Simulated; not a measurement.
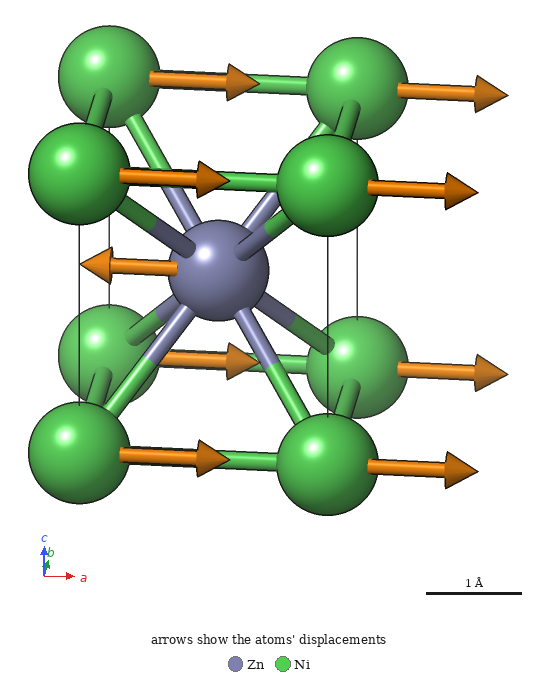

One vibrational mode of crystalline ZnNi at the zone centre. The orange arrows are the displacements of the atoms (eigenvector over the root of the mass), of arbitrary overall length and sign. Style: ball-and-stick. Shown: the cell of the calculation, from a free direction.

Level of theory: DFT LDA, scalar-relativistic, plane waves, PAW.

Input
```yaml
crystal:
  lattice:
    - [2.6322786237, 0.0, 0.0]
    - [0.0, 2.6322786237, 0.0]
    - [0.0, 0.0, 3.1925935139]
  atoms:
    - { symbol: Zn, position: [0.5, 0.5, 0.5] }
    - { symbol: Ni, position: [0.0, 0.0, 0.0] }
basis:
  ecutwfc: 420
kpoints:
  mp_grid: { grid: [16, 16, 14] }
hamiltonian:
  xc: lda
scf:
  occupations: { method: fermi_dirac, width: 0.15 }
output:
  eigenvalues: true
phonons:
  method: dfpt
  eigenvectors: true
```

Run as
```bash
dft run input.yaml --threads 1 --pin off --max-ram 3072MiB --backend cpu --events-out ev --progress --plain --runs-dir out
```

The frequencies depend somewhat on the k-mesh and the smearing.

Give the symmetry, activity and frequency of this mode.

Answer. This is the E_u mode (doubly degenerate; one member of the set is drawn) at 28.5 meV, the lowest optical level, infrared-active by symmetry. The Ni sublattice moves against the Zn sublattice, along a; the kinetic energy is shared as Ni 53 %, Zn 47 %. In this calculation the crystal has no gap, so free carriers would screen its infrared response.

Limits of the set-up: an element that often carries a moment was run without spin polarisation.

A run of the LDA phonon calculation behind this took 1.9 min on one thread of Arm Neoverse V2, with a peak memory of 1.2 GiB. The host was shared, and the program was a development build.
